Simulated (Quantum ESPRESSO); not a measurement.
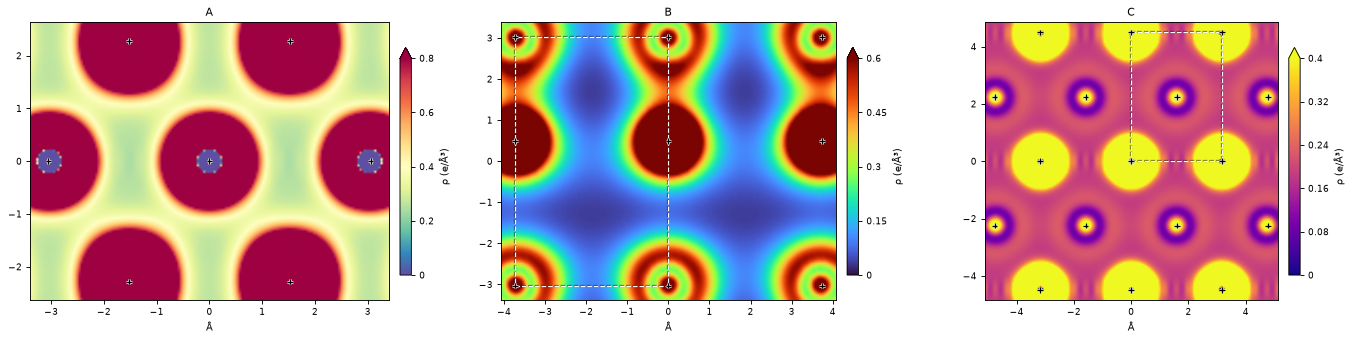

The valence charge density (pseudo) of 3 systems, each on a plane through atoms (crosses mark nuclei in the plane).

Computed with Quantum ESPRESSO, Kohn-Sham DFT of a periodic cell, PBE, SSSP 1.3 efficiency PBE.

System 1: GeAs, the (010) plane of the conventional cell. Space group I4mm; a structure from a database of computed crystals, not necessarily the ambient phase.

```cif
data_structure
_symmetry_space_group_name_H-M 'P 1'
_symmetry_Int_Tables_number 1
_cell_length_a 3.7332
_cell_length_b 3.7332
_cell_length_c 6.0581
_cell_angle_alpha 90.000
_cell_angle_beta 90.000
_cell_angle_gamma 90.000
_cell_volume 84.43
loop_
_atom_site_label
_atom_site_type_symbol
_atom_site_fract_x
_atom_site_fract_y
_atom_site_fract_z
_atom_site_occupancy
As1 As 0.00000 0.00000 0.41595 1
As2 As 0.50000 0.50000 0.91595 1
Ge1 Ge 0.00000 0.00000 0.99805 1
Ge2 Ge 0.50000 0.50000 0.49805 1
```

System 2: TaRu, the (011̄) plane of the conventional cell. Space group P4/mmm; computed pressure about 3 GPa in this cell.

```xyz
2
Lattice="3.0530 0.0000 0.0000 0.0000 3.0530 0.0000 0.0000 0.0000 3.3890" Properties=species:S:1:pos:R:3 pbc="T T T"
Ta    1.5265    1.5265    1.6945
Ru    0.0000    0.0000    0.0000
```

System 3: TiAl, the (101) plane of the conventional cell. Space group Pm-3m; a structure from a database of computed crystals, not necessarily the ambient phase.

```
CELL_PARAMETERS angstrom
3.17906 0.00000 0.00000
0.00000 3.17906 0.00000
0.00000 0.00000 3.17906
ATOMIC_POSITIONS crystal
Ti 0.00000 0.00000 0.00000
Al 0.50000 0.50000 0.50000
```

**Match each panel to its system.**

Panel A is system 2, TaRu: the plane holds Ta and Ru. Ta–Ru (2.74 Å): ρ is about 0.36 e/Å³ halfway. Panel B is system 1, GeAs: the plane holds As and Ge. Ge–As (2.53 Å): ρ at the midpoint is about 0.47 e/Å³. Panel C is system 3, TiAl: the plane holds Ti and Al. Ti–Al (2.75 Å): ρ at the midpoint is about 0.2 e/Å³.

Run times: 3 timed runs behind this (PBE single point; inputs of 2 atoms) took 22 to 80 s of wall time each, on one thread of Arm Neoverse V2 or Intel Xeon Platinum 8375C (Ice Lake). The hosts were shared with other jobs, which can slow a run. Quantum ESPRESSO was version 7.5.
